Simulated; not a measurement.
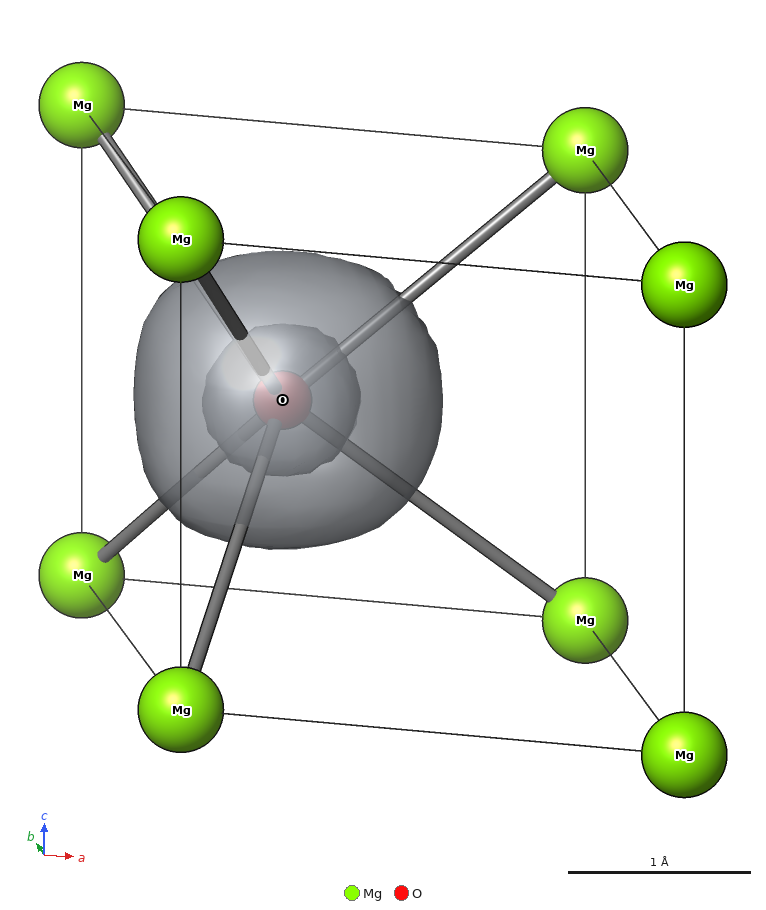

The picture shows: MgO. Isosurface of the ELF at 0.75 (grey), seen slightly off an axis. Core shells and regions of very low density are left out. Sticks mark near contacts.

Space group P-6m2; a structure from a database of computed crystals, not necessarily the ambient phase; computed pressure about −6 GPa in this cell.

Theory: Kohn-Sham DFT of a periodic cell, PBE0, built-in PAW.

In a PAW calculation such maps are meaningful between the atoms, not at the nuclei.

```cif
data_structure
_symmetry_space_group_name_H-M 'P 1'
_symmetry_Int_Tables_number 1
_cell_length_a 2.9380
_cell_length_b 2.9380
_cell_length_c 2.6797
_cell_angle_alpha 90.000
_cell_angle_beta 90.000
_cell_angle_gamma 120.000
_cell_volume 20.03
loop_
_atom_site_label
_atom_site_type_symbol
_atom_site_fract_x
_atom_site_fract_y
_atom_site_fract_z
_atom_site_occupancy
Mg1 Mg 0.00000 0.00000 0.00000 1
O1 O 0.33333 0.66667 0.50000 1
```

**Where are the electrons localised?**

At this value the surface marks out one region wrapped around O (its valence shell), counted in one cell of 2 atoms. Any copies at cell faces, edges or corners count once. Along the contacts the grid gives the following. Mg–O (2.16 Å): the ELF peaks at about 0.85 in the valence shell of O, 0.6 Å from its nucleus, and is about 0.35 at the midpoint: a closed-shell, largely ionic contact.

**Does the calculation give a band gap?**

It is gapped, with a Kohn–Sham gap of 5.4 eV on the k-point mesh (the band edges may lie off the mesh, which would make the gap smaller).

The PBE0 band structure behind this (2 atoms in its input) took 13 s of wall time on one NVIDIA H100 GPU, with 2 threads of AMD EPYC 7R13 (Zen 3). The host was shared, and the program was a development build.
